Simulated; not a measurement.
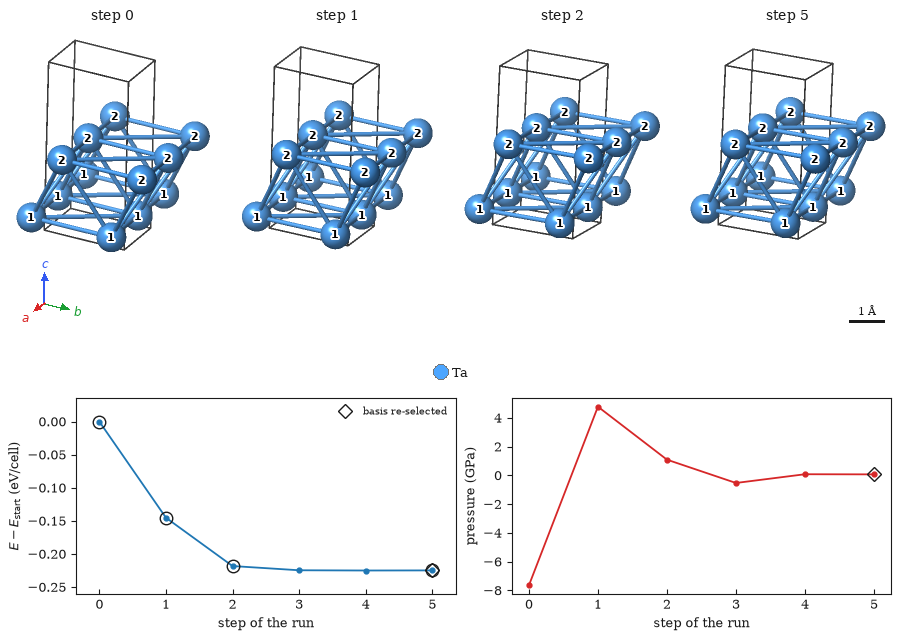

Frames of a relaxation of a crystal of Ta (set up in C2/m) (coarse preliminary run), marked on the history of the run. Style: ball-and-stick. Shown: the cell of the calculation, repeated 3 × 2 × 1 with one cell outlined, slightly off an axis.

Case: 2 of 2 H taken out, relaxed.

These are results of DFT PBE, scalar-relativistic, plane waves, PAW, not measurements. Set-up: plane-wave cutoff 420 eV; k-point mesh 8 × 8 × 4; occupations gaussian; smearing width 0.1 eV; no spin polarisation; cell and atoms relaxed; force threshold 0.0325 eV/Å; at most 70 steps.

Describe the path.

The largest moves relative to the cell, 0.098 Å, are those of Ta1 and Ta2. Ta1 goes roughly along [1 1 −1]. Cell: a = b 2.928 → 2.876 Å (−1.8 %), c 4.906 → 4.693 Å (−4.3 %), α 95.7° → 90.0°, β 95.7° → 90.0°, γ 67.6° → 69.8°. Volume −5.6 %. Near-neighbour distances that change, for instance: Ta1–Ta2 3.870 → 3.325 Å, Ta1–Ta2 (another image) 3.069 → 2.864 Å, Ta1–Ta2 (another image) 3.444 → 3.327 Å, Ta1–Ta2 (another image) 3.226 → 3.326 Å. Within 0.06 Å the space group is C2/m at the start and Im-3m at the end; at a tighter tolerance it can be lower. After 4 accepted moves (5 points after the start) the energy has fallen by 0.225 eV per cell of the calculation. The largest force component goes from 0.59 to 0.01 eV/Å. Pressure: −7.65 GPa at the start and 0.07 GPa at the end. The SCF was repeated once at an unchanged geometry on a basis and grid sized afresh for the cell, which shifted the energy by 0.2 meV per cell of the calculation at most. Cost: 6.1 s on 2 threads of Intel(R) Xeon(R) Platinum 8488C (Sapphire Rapids), on a shared host, peak memory 0.4 GiB. Energy changes below include the shifts from bases selected anew. From step 0 to 1: Ta atoms move most (0.08 Å), volume −7.3 %, energy −0.145 eV per cell of the calculation. From step 1 to 2: Ta atoms move most (0.08 Å), volume +1.3 %, energy −73.0 meV per cell of the calculation. From step 2 to 5: Ta atoms move most (0.03 Å), volume +0.5 %, energy −6.6 meV per cell of the calculation.

```csv
step,"E − E(0), meV/atom","largest force component, eV/Å","pressure, GPa","volume, Å³/atom",note
0,0.00,0.5920,-7.65,19.298,
1,-72.62,0.2211,4.78,17.887,
2,-109.13,0.1207,1.09,18.127,
3,-112.32,0.0089,-0.53,18.274,
4,-112.50,0.0105,0.08,18.218,
5,-112.42,0.0105,0.07,18.218,"same geometry, new basis"
```
